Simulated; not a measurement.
This input was run:

```
crystal:
  lattice:
    - [0.0, 2.735172739, 2.735172739]
    - [2.735172739, 0.0, 2.735172739]
    - [2.735172739, 2.735172739, 0.0]
  atoms:
    - { symbol: Al, position: [0.0, 0.0, 0.0] }
    - { symbol: P, position: [0.75, 0.75, 0.75] }
basis:
  ecutwfc: 420
kpoints:
  mp_grid: { grid: [8, 8, 8] }
hamiltonian:
  xc: pbesol
scf:
  occupations: { method: gaussian, width: 0.02 }
output:
  eigenvalues: true
  states_by_energy: {}
checkpoint:
  read: start.run
  write: ck
  compress: false
  write_wavefunctions: false
  write_every: 100000
```

Launched with:
```bash
dft run input.yaml --threads 1 --pin off --max-ram 3072MiB --backend cpu --events-out ev --progress --plain --runs-dir out
```

What does rigid-band transport give for the Seebeck coefficient?

At 300 K and 10¹⁹ cm⁻³ the Seebeck coefficient is 406 μV/K for holes and −262 μV/K for electrons; the larger size for holes shows the larger density-of-states mass of the valence band. At 300 K it goes from 603 to 65 μV/K for holes and from −457 to −28 μV/K for electrons between 10¹⁸ cm⁻³ and 10²¹ cm⁻³, so its size falls as carriers are added. At 10¹⁹ cm⁻³ the hole value goes from 406 to 542 μV/K on heating to 900 K. The largest power factor over τ is for p type at 10²¹ cm⁻³ and 900 K, about 11 × 10¹¹ W m⁻¹ K⁻² s⁻¹.

The bands are interpolated from a finite k mesh, so the values are approximate.

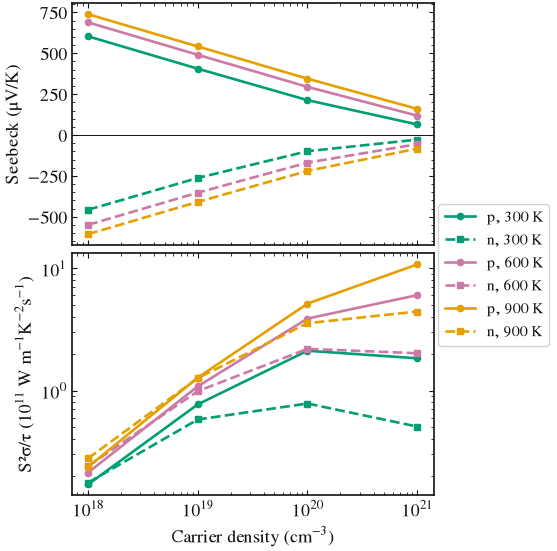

Seebeck coefficient and power factor over the relaxation time against doping (rigid bands, constant relaxation time).

Timing: the calculation behind this (2 atoms in its input, 2 SCF iterations) needed 4.6 min (wall time) on one thread of AMD EPYC (Zen 3), with a peak memory of 0.61 GiB. The host was shared, and the program was a development build.
